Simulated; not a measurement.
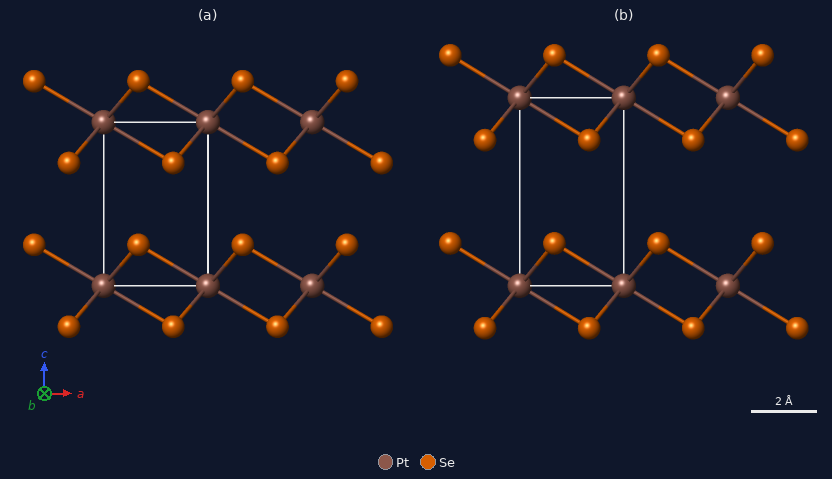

The structure of solid PtSe$_{2}$ (set up in P-3m1) before (left) and after (right) a relaxation, at one scale.

A ball-and-stick model of the cell of the calculation, repeated 2 × 1 × 1 with one cell outlined, seen along the b axis.

These are results of DFT r2SCAN, scalar-relativistic, plane waves, PAW, not measurements.

The input:
```yaml
crystal:
  lattice:
    - [3.7240006046, 0.0, 0.0]
    - [-1.8620003023, 3.2250791273, 0.0]
    - [0.0, 0.0, 5.062]
  atoms:
    - { symbol: Pt, position: [0.0, 0.0, 0.0] }
    - { symbol: Se, position: [0.3333333333, 0.6666666667, 0.25] }
    - { symbol: Se, position: [0.6666666667, 0.3333333333, 0.75] }
basis:
  ecutwfc: 500
kpoints:
  mp_grid: { grid: [12, 12, 8] }
hamiltonian:
  xc: r2scan
scf:
  occupations: { method: gaussian, width: 0.1 }
output:
  forces: true
  stress: true
  eigenvalues: true
  write_density: true
  write_potential: true
  elf: true
  volumetric_format: npy
relax:
  adjacent_minimum: "off"
  f_tol: 0.005
  max_steps: 80
  cell: { stress_tol: 0.05 }
```

Command:
```bash
dft run input.yaml --threads 1 --pin off --max-ram 2560MiB --backend cpu --events-out ev --progress --plain --runs-dir out
```

What changed between the two?

Answer. The run was cut off at its time limit before the program reported convergence, but its last step already meets the force threshold: the largest component is 0.0001 eV/Å against 0.005 eV/Å. The pressure is within 0.01 GPa of its target. The energy falls by 23.8 meV per atom in 7 geometry steps. Largest force component: 0.36 eV/Å at the start, 0.0001 eV/Å at the end. The pressure goes from 4.90 to 0.00 GPa. The largest moves relative to the cell, 0.14 Å, are those of Se2 and Se3. Se3 goes along +c. Pt stays in place. The volume changes by +14.5 %, with a = b 3.724 → 3.718 Å (−0.2 %), c 5.062 → 5.816 Å (+14.9 %). Among the contacts that change: Se2–Se3 3.321 → 3.848 Å, Pt1–Se2 2.495 → 2.515 Å. The space group stays P-3m1 (No. 164).

Limits of the set-up: without a dispersion correction the spacing of layers or molecules that only dispersion holds together is unreliable.
